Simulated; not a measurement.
# What a change does: single-point calculation on TiPd

System: TiPd (2 atoms in the cell).
Method of the first run: DFT PBEsol, scalar-relativistic, plane waves, PAW, no spin polarisation.

The structure derives from an entry of the Crystallography Open Database. Text and figures count atoms from 1; the logs count them from 0 in places.

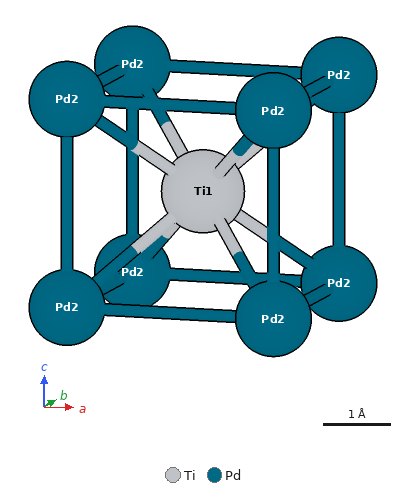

Figure 1. The structure (ball-and-stick view of the cell of the calculation, seen slightly off an axis; atoms are numbered from 1 in the order of the input). An atom can appear more than once, as a periodic image. Near neighbours in the periodic cell (some may lie outside the picture): Ti has 8 Pd at 2.80 Å and 6 Ti at 3.18 to 3.26 Å; Pd has 6 Pd at 3.18 to 3.26 Å and 8 Ti at 2.80 Å.

**The input, the first run**
```yaml
crystal:
  lattice:
    - [3.2595, 0.0, 0.0]
    - [0.0, 3.2595, 0.0]
    - [0.0, 0.0, 3.18]
  atoms:
    - { symbol: Ti, position: [0.5, 0.5, 0.5] }
    - { symbol: Pd, position: [0.0, 0.0, 0.0] }
basis:
  ecutwfc: 420
kpoints:
  mp_grid: { grid: [16, 16, 16] }
hamiltonian:
  xc: pbesol
scf:
  occupations: { method: gaussian, width: 0.15 }
output:
  forces: true
  stress: true
  eigenvalues: true
```

Launched with:
```bash
dft run input.yaml --threads 1 --pin off --max-ram 2560MiB --backend cpu --events-out ev --progress --plain --runs-dir out
```

Hardware: 1 thread of Arm Neoverse V1, 24 GiB of memory available, shared host.

**Output, shortened to warnings, some set-up lines, iterations and results (the first run)**
```
Basis set: ecut = 420 eV, 667 PW (Γ), exchange–correlation on 48×48×48 points (8 copies of the dense FFT grid, shifted against one another)
Symmetry: 16 space group operations
k-points: 405 of 4096
Initial density: superposition of atomic densities (neutral atoms: chi_scale 0, normalization atom), corrected by the library's trained network
[...]
SCF iter   1: F=—  HF=-9381.398048 eV  |F-HF|=—  |Δ(HF+E_count)|=         —  Δρ=9.52e-3  dr2=3.05e-2  ethr=1.77e-3  ⟨swp⟩=4.7  Hψ=30431  notcnv=0
SCF iter   2: F=—  HF=-9381.392349 eV  |F-HF|=—  |Δ(HF+E_count)|=   5.70e-3  Δρ=3.77e-3  dr2=5.16e-3  ethr=1.02e-4  ⟨swp⟩=1.9  Hψ=12310  notcnv=0
SCF iter   3: F=—  HF=-9381.391035 eV  |F-HF|=—  |Δ(HF+E_count)|=   1.31e-3  Δρ=4.10e-4  dr2=6.80e-5  ethr=1.72e-5  ⟨swp⟩=2.0  Hψ=10405  notcnv=0
SCF iter   4: F=—  HF=-9381.391010 eV  |F-HF|=—  |Δ(HF+E_count)|=   2.43e-5  Δρ=9.15e-5  dr2=2.32e-6  ethr=2.27e-7  ⟨swp⟩=2.3  Hψ=11953  notcnv=0
SCF iter   5: F=—  HF=-9381.391010 eV  |F-HF|=—  |Δ(HF+E_count)|=   3.37e-7  Δρ=2.30e-5  dr2=1.58e-7  ethr=7.74e-9  ⟨swp⟩=2.2  Hψ=11545  notcnv=0
SCF iter   6: F=-9381.391010 eV  HF=-9381.391010 eV  |F-HF|=2.23e-9  |Δ(HF+E_count)|=   2.81e-8  Δρ=3.92e-6  dr2=2.34e-9  ethr=3.33e-10  ⟨swp⟩=4.0  Hψ=23643  notcnv=0
SCF 1 converged in 6 iterations: F = -9381.391010 eV  dr2 = 2.34e-9
SCF converged after 6 iterations
Free energy (F): -9381.391010 eV
Harris-Foulkes:  -9381.391010 eV  (|F-HF|=2.23e-9)
Internal energy: -9381.353582 eV  (E = F + TS)
E sigma→0 (E₀):  -9381.372296 eV
Entropy (-TS):   -0.037428 eV (-18.714 meV/atom)
Fermi energy:    15.777524 eV
--- Per-component energies (eV) ---
  E_band       = -360.022375
  E_kinetic    = 781.889691
  E_local      = -2844.857587  (includes V_loc(G=0)·N_el)
  E_nonlocal   = 226.214122
  E_hartree    = 1153.416414
  E_xc         = -263.788884
  E_vxc        = -331.859019  (∫ρ·V_xc dr)
  E_paw        = -4705.896689  (= ΣΔE_a)
  E_vpaw       = -498.241006  (= ΣTr[D̂ρ^β])
  E_aug_tail   = 0.000310  (compensation charges beyond the density's cutoff)
  E_ewald      = -3728.772867
  E_core_change = 0.441908  (= ΣΔE_core)
  E_smearing   = -0.037428  (= −TS)
  E_closure    = 0.000000  (closes the sum)
  Σ components = -9381.391010   (vs F -9381.391010, Δ=0.00e0)
--- Forces (eV/Å), atoms counted from 1 ---
  atom   1  Ti     0.00000000     0.00000000     0.00000000
  atom   2  Pd     0.00000000    -0.00000000     0.00000000
  max |Σ_I F_I| component: 1.18e-29 eV/Å
--- Stress (GPa, compression-positive) ---
      -12.741339       0.000000       0.000000
        0.000000     -12.741339       0.000000
        0.000000       0.000000     -13.521522
  P = ⅓ Tr σ = -13.0014 GPa (-130.014 kbar)
```

The second run used a changed input.

**The two runs side by side**

| quantity | the first run | the second run |
| --- | --- | --- |
| outcome | converged | converged |
| free energy per atom (eV) | −4690.6955 | −4690.7544 |
| energy per atom, smearing taken to zero (eV) | −4690.6861 | −4690.7459 |
| gap on the mesh (eV) | 0.00 | 0.00 |
| pressure (GPa) | −13.00 | −6.97 |
| volume per atom (Å³) | 16.89 | 16.05 |
| largest force (eV/Å) | 0.000 | 0.000 |
| SCF iterations | 6 | 6 |
| irreducible k-points | 405 | 405 |
| plane waves at Γ | 667 | 635 |
| wall time (shared host) | 16 s | 12 s |

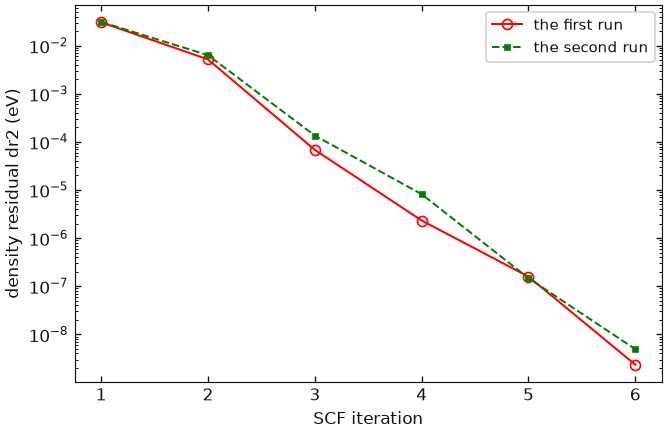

Figure 2. Convergence of the two runs: density residual dr2 against the SCF iteration. The first run takes 6 iterations in all, and the second run takes 6.

Which change of the input explains these differences?

The change (lines with − go, lines with + come):
```diff
-    - [0.0, 0.0, 3.18]
+    - [0.0, 0.0, 3.021]
```

With the same functional and potentials, the second run lies 58.9 meV per atom lower. The pressure goes from −13.00 to −6.97 GPa. The volume per atom goes from 16.89 to 16.05 Å³. The number of SCF iterations is the same. The plane waves at Γ go from 667 to 635.

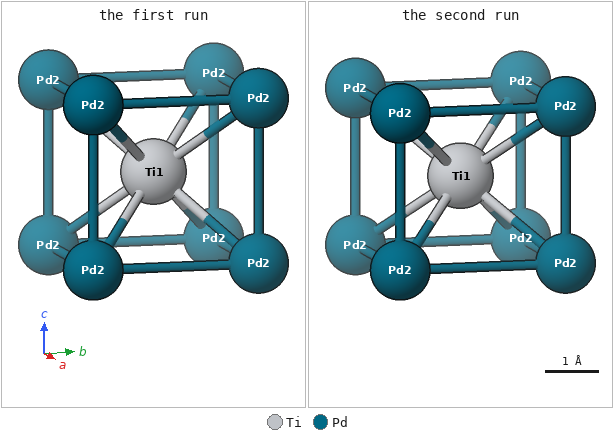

Figure 3. The two input geometries at one scale (ball-and-stick view of the cell of the calculation, seen slightly off an axis). No atom moves by more than 0.005 Å relative to the cell. The volume changes by −5.0 %, with a = b stay at 3.260 Å, c 3.180 → 3.021 Å (−5.0 %). Among the contacts that change: Ti1–Ti1 3.180 → 3.021 Å, Pd2–Pd2 3.180 → 3.021 Å, Ti1–Pd2 2.800 → 2.756 Å.

**Output, shortened to warnings, some set-up lines, iterations and results (the second run)**
```
Basis set: ecut = 420 eV, 635 PW (Γ), exchange–correlation on 48×48×48 points (8 copies of the dense FFT grid, shifted against one another)
Symmetry: 16 space group operations
k-points: 405 of 4096
Initial density: superposition of atomic densities (neutral atoms: chi_scale 0, normalization atom), corrected by the library's trained network
[...]
SCF iter   1: F=—  HF=-9381.515245 eV  |F-HF|=—  |Δ(HF+E_count)|=         —  Δρ=9.67e-3  dr2=3.10e-2  ethr=1.77e-3  ⟨swp⟩=4.8  Hψ=30804  notcnv=0
SCF iter   2: F=—  HF=-9381.510087 eV  |F-HF|=—  |Δ(HF+E_count)|=   5.16e-3  Δρ=4.06e-3  dr2=6.33e-3  ethr=1.03e-4  ⟨swp⟩=1.3  Hψ=11517  notcnv=0
SCF iter   3: F=—  HF=-9381.508789 eV  |F-HF|=—  |Δ(HF+E_count)|=   1.30e-3  Δρ=5.48e-4  dr2=1.35e-4  ethr=2.11e-5  ⟨swp⟩=2.0  Hψ=10255  notcnv=0
SCF iter   4: F=—  HF=-9381.508774 eV  |F-HF|=—  |Δ(HF+E_count)|=   1.51e-5  Δρ=1.63e-4  dr2=8.18e-6  ethr=4.50e-7  ⟨swp⟩=2.2  Hψ=10185  notcnv=0
SCF iter   5: F=—  HF=-9381.508754 eV  |F-HF|=—  |Δ(HF+E_count)|=   1.99e-5  Δρ=2.74e-5  dr2=1.47e-7  ethr=2.73e-8  ⟨swp⟩=2.2  Hψ=11512  notcnv=0
SCF iter   6: F=-9381.508754 eV  HF=-9381.508754 eV  |F-HF|=2.99e-9  |Δ(HF+E_count)|=   5.31e-8  Δρ=3.88e-6  dr2=4.91e-9  ethr=3.33e-10  ⟨swp⟩=4.9  Hψ=29002  notcnv=0
SCF 1 converged in 6 iterations: F = -9381.508754 eV  dr2 = 4.91e-9
SCF converged after 6 iterations
Free energy (F): -9381.508754 eV
Harris-Foulkes:  -9381.508754 eV  (|F-HF|=2.99e-9)
Internal energy: -9381.474810 eV  (E = F + TS)
E sigma→0 (E₀):  -9381.491782 eV
Entropy (-TS):   -0.033945 eV (-16.972 meV/atom)
Fermi energy:    16.824139 eV
--- Per-component energies (eV) ---
  E_band       = -331.526305
  E_kinetic    = 784.437245
  E_local      = -2748.440927  (includes V_loc(G=0)·N_el)
  E_nonlocal   = 226.065010
  E_hartree    = 1119.131173
  E_xc         = -264.852405
  E_vxc        = -333.280946  (∫ρ·V_xc dr)
  E_paw        = -4706.079111  (= ΣΔE_a)
  E_vpaw       = -498.570376  (= ΣTr[D̂ρ^β])
  E_aug_tail   = 0.000331  (compensation charges beyond the density's cutoff)
  E_ewald      = -3792.178034
  E_core_change = 0.441908  (= ΣΔE_core)
  E_smearing   = -0.033945  (= −TS)
  E_closure    = 0.000000  (closes the sum)
  Σ components = -9381.508754   (vs F -9381.508754, Δ=0.00e0)
--- Forces (eV/Å), atoms counted from 1 ---
  atom   1  Ti    -0.00000000    -0.00000000    -0.00000000
  atom   2  Pd     0.00000000     0.00000000     0.00000000
  max |Σ_I F_I| component: 2.96e-29 eV/Å
--- Stress (GPa, compression-positive) ---
       -6.158643      -0.000000       0.000000
       -0.000000      -6.158643      -0.000000
        0.000000      -0.000000      -8.592669
  P = ⅓ Tr σ = -6.9700 GPa (-69.700 kbar)
```

For the first run: The cell is under a tension of 13.0 GPa at this level, so it is not at its volume of zero pressure. For the second run: The cell is under a tension of 7.0 GPa at this level, so it is not at its volume of zero pressure.
